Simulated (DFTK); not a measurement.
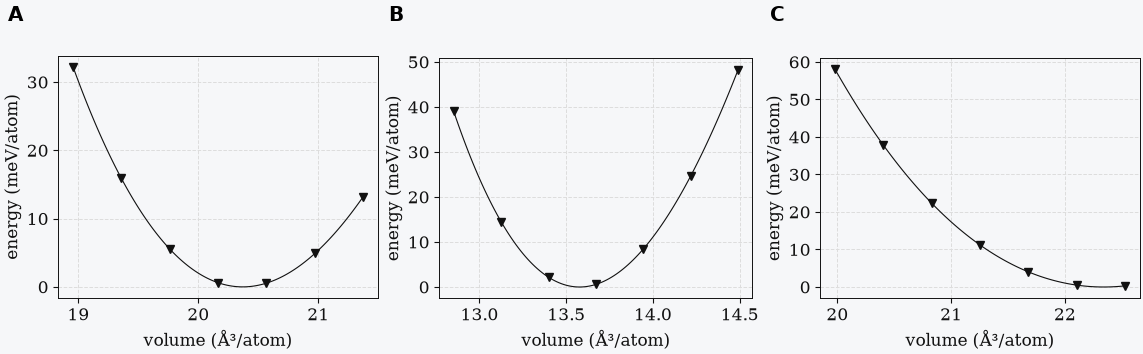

Each panel shows the energy against volume for one of these solids: BeTe, F-43m (No. 216); Rh, Fm-3m (No. 225); Si, Fd-3m (No. 227).

How it was computed, with DFTK 0.8.2: plane-wave DFT, no spin polarisation; energies at scaled volumes of the given cell, shape and fractions fixed, counted from the fit's minimum, third-order Birch-Murnaghan fit. Level: r2SCAN.

Which panel belongs to which solid?

A is Si (energy from 0.55 meV/atom to 32.26 meV/atom, V0 20.37 Å³/atom, B0 92.9 GPa); B is Rh (energy from 0.58 meV/atom to 48.31 meV/atom, V0 13.58 Å³/atom, B0 288 GPa); C is BeTe (energy from 0.30 meV/atom to 58.04 meV/atom, V0 22.34 Å³/atom, B0 63 GPa).

For Rh, limits of the calculation: coarse k mesh.

Run times: 3 timed runs behind this (r2SCAN equation of state) took 7.4 to 18 min of wall time each, on one thread of various Intel Xeon processors. Launch command: `julia --threads=1 run.jl`. The hosts were shared with other jobs, which can slow a run.
